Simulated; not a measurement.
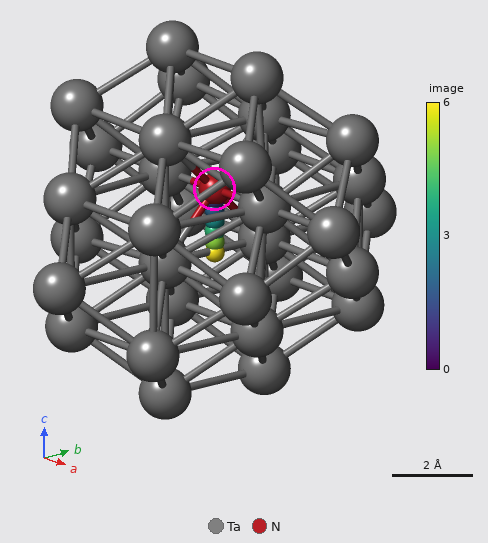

A search for the minimum-energy path of a defect cell of composition Ta16N (17 atoms in the cell) by the nudged elastic band. Images are numbered from 0 (start) to 6 (end). The start is drawn whole; smaller spheres mark the moving atoms (N) in the later images, joined by lines and coloured by the number of the image. A ball-and-stick model of the atoms within 5.0 Å of the middle of the path, seen from a free direction. The moving atom is ringed, with any periodic copies. Bonds to atoms that aren't drawn are left out.

Method: DFT PBE, scalar-relativistic, plane waves, PAW.

The input:
```yaml
crystal:
  lattice:
    - [6.6381247865, 0.0, 0.0]
    - [0.0, 6.6381247865, 0.0]
    - [0.0, 0.0, 6.6381247865]
  atoms:
    - { symbol: Ta, position: [-0.0449875071, -5.961e-06, 3.5266e-06] }
    - { symbol: Ta, position: [0.5449736101, 2.3835e-06, 2.9681e-06] }
    - { symbol: Ta, position: [-0.0011069626, 0.5000046035, 1.9671e-06] }
    - { symbol: Ta, position: [-0.0010856501, -1.73959e-05, 0.4999985292] }
    - { symbol: Ta, position: [0.249995235, 0.2418507417, 0.2418463582] }
    - { symbol: Ta, position: [0.5010974417, 0.4999966447, -3.989e-07] }
    - { symbol: Ta, position: [0.5010886682, -2.3835e-06, 0.5000003989] }
    - { symbol: Ta, position: [0.7500107675, 0.2607599056, 0.2607673232] }
    - { symbol: Ta, position: [0.009012238, 0.5000051945, 0.4999968031] }
    - { symbol: Ta, position: [0.2500049769, 0.758156816, 0.241844772] }
    - { symbol: Ta, position: [0.2499951568, 0.241846732, 0.7581569189] }
    - { symbol: Ta, position: [0.4910193309, 0.5000080974, 0.4999976629] }
    - { symbol: Ta, position: [0.7499940235, 0.7392374548, 0.2607706244] }
    - { symbol: Ta, position: [0.7500153602, 0.2607666844, 0.7392346792] }
    - { symbol: Ta, position: [0.250004765, 0.7581515435, 0.7581533104] }
    - { symbol: Ta, position: [0.7499939424, 0.7392363439, 0.739237024] }
    - { symbol: "N", position: [0.2499907535, 2.8034e-06, 5.263e-07] }
basis:
  ecutwfc: 420
  xc_grid: 2
kpoints:
  mp_grid: { grid: [4, 4, 4], shift: [0.5, 0.5, 0.5] }
hamiltonian:
  xc: pbe
scf:
  occupations: { method: gaussian, width: 0.1 }
output:
  forces: true
neb:
  images: 5
  f_tol: 0.05
  max_iterations: 70
  order_check: false
  final_atoms:
    - { symbol: Ta, position: [0.0081515435, -4.765e-06, -0.0081533104] }
    - { symbol: Ta, position: [0.491846732, 4.8432e-06, -0.0081569189] }
    - { symbol: Ta, position: [-0.0107636561, 0.5000060576, 0.010762976] }
    - { symbol: Ta, position: [0.008156816, -4.9769e-06, 0.508155228] }
    - { symbol: Ta, position: [0.2499826041, 0.2510856501, 0.2500014708] }
    - { symbol: Ta, position: [0.5107666844, 0.4999846398, 0.0107653208] }
    - { symbol: Ta, position: [0.4918507417, 4.765e-06, 0.5081536418] }
    - { symbol: Ta, position: [0.7500051945, 0.240987762, 0.2500031969] }
    - { symbol: Ta, position: [-0.0107625452, 0.5000059765, 0.4892293756] }
    - { symbol: Ta, position: [0.2499976165, 0.7489113318, 0.2499996011] }
    - { symbol: Ta, position: [0.249994039, 0.2949875071, 0.7499964734] }
    - { symbol: Ta, position: [0.5107599056, 0.4999892325, 0.4892326768] }
    - { symbol: Ta, position: [0.7500080974, 0.7589806691, 0.2500023371] }
    - { symbol: Ta, position: [0.7500046035, 0.2511069626, 0.7499980329] }
    - { symbol: Ta, position: [0.2500023835, 0.7050263899, 0.7499970319] }
    - { symbol: Ta, position: [0.7499966447, 0.7489025583, 0.7500003989] }
    - { symbol: "N", position: [0.2500028034, 9.2465e-06, -0.2500005263] }
```

Command:
```bash
dft run input.yaml --threads 4 --pin off --max-ram 8192MiB --backend cpu --events-out ev --progress --plain --runs-dir out
```

What moves, how far, and at what cost in energy?

Answer. The N atom travels furthest, 1.66 Å from end to end, along −c, on a straight line. At the highest image its nearest neighbour (Ta) is 2.00 Å away, against 1.96 Å at the start, and the surrounding atoms stand up to 0.10 Å off the mean of their end positions. The barrier is about 1.03 eV in both directions, with image 3 at the top; the ends have the same energy. The band converged in 5 iterations, with a climbing image at the top.

Limits of the set-up: the cell has an odd number of electrons but was run without spin polarisation; the periodic images lie only 6.6 Å apart, so the values are limited by the cell's size.

The run took 28 min on 4 threads of Arm Neoverse V1, on a shared host, peak memory 4.6 GiB.
